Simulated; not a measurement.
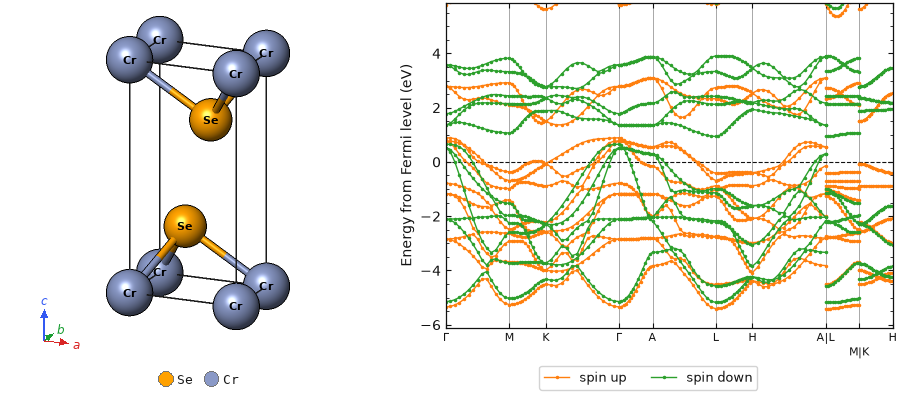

Band structure of CdI2-type CrSe2, space group P-3m1 (No. 164), 3 atoms in the cell (a = 3.528 Å, c = 5.773 Å (hexagonal axes)), beside the structure. RPBE, built-in PAW, collinear spin, ferromagnetic start, no spin-orbit coupling, 9×9×5 k mesh, 420 eV cutoff, Fermi-Dirac smearing of 0.05 eV. Energies are counted from the Fermi level.

A metal: 3 spin-up and 3 spin-down bands cross the Fermi level along this path. At Γ the nearest levels lie 0.78 eV below and 0.53 eV above the Fermi level.

The run ends ferromagnetic, with 2.20 μB a cell. A cell with one magnetic atom can't hold antiferromagnetic order, which such compounds often take. Spin-orbit coupling is left out, which matters for Se. The PAW data sets were made with another functional. The cell is at 3 GPa in this functional. The cell comes from a database of computed structures, and whether it is the stable form of this composition wasn't checked.

Time and hardware: the RPBE band structure behind this (3 atoms in its input) took 14 s of wall time on 2 threads of Intel Xeon Platinum 8259CL (Skylake/Cascade Lake), with a peak memory of 0.52 GiB. The host was shared, so the time is rough. The program was a development build.
